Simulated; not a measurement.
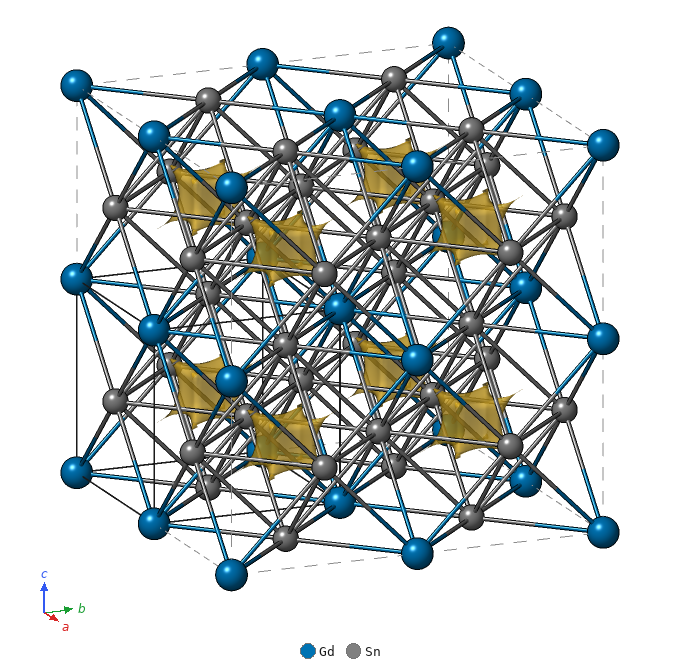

The yellow surface encloses the points that the centre of a probe sphere of radius 0.45 Å can occupy in GdSn₃ (Pm-3m), computed on a grid of about 0.13 Å (2×2×2 cells shown, view slightly off an axis; pale faces close the region where the box cuts it).

The atoms' radii are covalent radii (Cordero): Gd 1.96 Å, Sn 1.39 Å.

Source of the atomic positions: a calculation's input that goes back to an entry of the Crystallography Open Database (an earlier step may have relaxed or displaced it).

Space group Pm-3m (No. 221). a = 4.670 Å, b = 4.670 Å, c = 4.670 Å, α = 90.00°, β = 90.00°, γ = 90.00°
| atom | site | symmetry | x | y | z |
| --- | --- | --- | --- | --- | --- |
| Gd | 1a | m-3m | 0.0000 | 0.0000 | 0.0000 |
| Sn | 3c | 4/mm.m | 0.0000 | 0.5000 | 0.5000 |

**Describe the connectivity of the accessible space.**

They are isolated pockets that do not connect across cells.

**What share of the cell can the probe's centre reach?**

About 1.6 % of the volume (1.6 Å³ of 101.8 Å³).

**Give the largest included and the largest free sphere.**

The largest sphere that fits anywhere has a diameter of 1.89 Å; the largest that can travel through the crystal, about 0.7 Å.

**How does the connectivity change as the probe shrinks?**

Below a radius of about 0.35 Å the space forms a three-dimensional network. These are grid estimates, good to about 0.05 Å.

Timing: the run behind this (4 atoms in its input) took 57 s of wall time on one thread (processor not recorded). The program was a development build.
